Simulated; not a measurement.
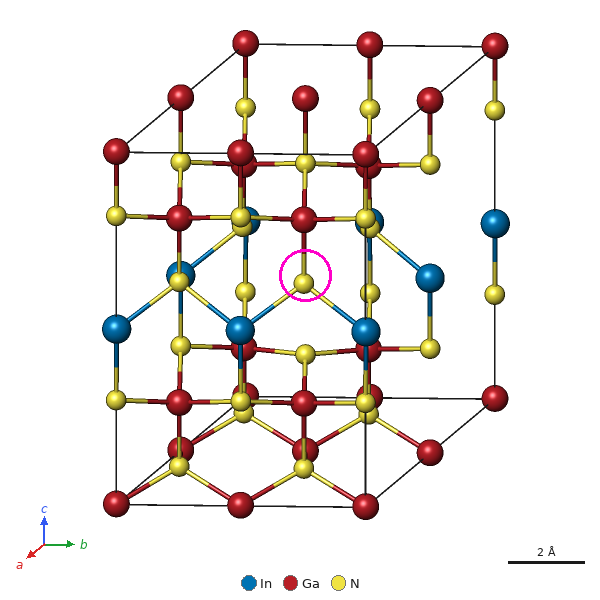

This ball-and-stick model is shown from a general direction. The edges of the supercell are marked. The host is InGa$_{3}$N$_{4}$, in a cell of 32 sites, and the cell carries a charge of +1. A ring marks the defect's site.

### What kind of defect was put in?

An indium vacancy. Around the empty site lie four N at about 2.2 to 2.4 Å.

The atoms were relaxed in the host's cell with DFT PBE, scalar-relativistic, plane waves, PAW.

The PBE relaxation behind this (31 atoms in its input) took 24 s (wall time) on 4 threads of Intel Xeon 6975P-C (Granite Rapids), with a peak memory of 1.6 GiB. The machine was shared, and the program was a development build.
